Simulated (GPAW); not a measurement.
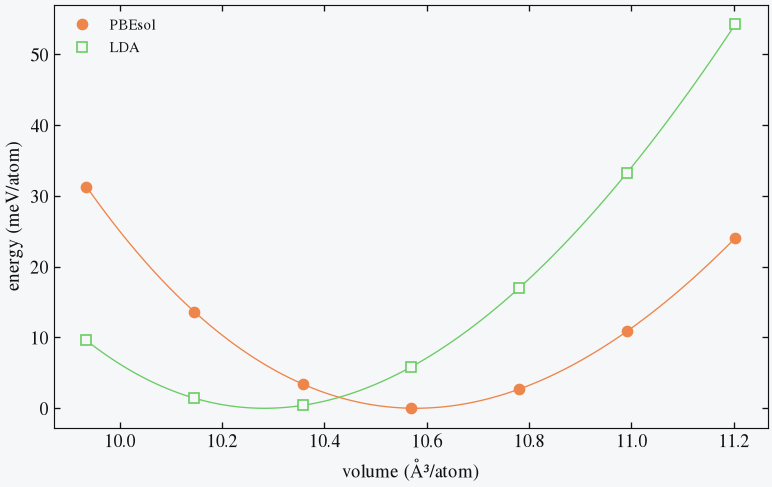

The plot gives the computed energy against volume, with one curve for each functional, for LiTaO₃ (space group R3c).

How it was computed, with GPAW 26.7.0: PAW DFT in plane waves, on a grid or in atomic orbitals, no spin polarisation; energies at scaled volumes of the given cell, shape and fractions fixed, counted from the fit's minimum, third-order Birch-Murnaghan fit. All runs: no spin polarisation.

- k mesh: 4×4×4
- occupations: Fermi–Dirac
- smearing width: 0.05 eV
- wave cutoff: 800 eV

Settings that differ: PBEsol: potentials PAW-data-sets-made-by gpaw-setup-for-the-functional; LDA: potentials GPAW-PAW-data-sets-(gpaw-data-1.2.1).

> Order the curves by fitted equilibrium volume, smallest first.

LDA 10.283, PBEsol 10.578 Å³/atom.

> Order the curves by fitted bulk modulus, smallest first.

PBEsol 230.7, LDA 245.8 GPa.

Caveats: the atomic fractions, and in a volume scan the shape, are frozen while scaling, which makes layered, chain and framework solids too stiff.

The computed values:

PBEsol:
```json
{"volume (Å³/atom)": "9.94", "energy (meV/atom)": "31.33"}
{"volume (Å³/atom)": "10.15", "energy (meV/atom)": "13.63"}
{"volume (Å³/atom)": "10.36", "energy (meV/atom)": "3.42"}
{"volume (Å³/atom)": "10.57", "energy (meV/atom)": "-0.01"}
{"volume (Å³/atom)": "10.78", "energy (meV/atom)": "2.67"}
{"volume (Å³/atom)": "10.99", "energy (meV/atom)": "10.97"}
{"volume (Å³/atom)": "11.20", "energy (meV/atom)": "24.08"}
```

LDA:
```json
{"volume (Å³/atom)": "9.94", "energy (meV/atom)": "9.61"}
{"volume (Å³/atom)": "10.15", "energy (meV/atom)": "1.43"}
{"volume (Å³/atom)": "10.36", "energy (meV/atom)": "0.41"}
{"volume (Å³/atom)": "10.57", "energy (meV/atom)": "5.81"}
{"volume (Å³/atom)": "10.78", "energy (meV/atom)": "16.97"}
{"volume (Å³/atom)": "10.99", "energy (meV/atom)": "33.32"}
{"volume (Å³/atom)": "11.20", "energy (meV/atom)": "54.29"}
```

Wall times with 10 atoms in the input: LDA equation of state, 6.3 min; PBEsol equation of state, 6.8 min. They ran on one thread of Intel Xeon 6975P-C (Granite Rapids). Each time covers all that its run computed. The hosts were shared with other jobs, which can slow a run.
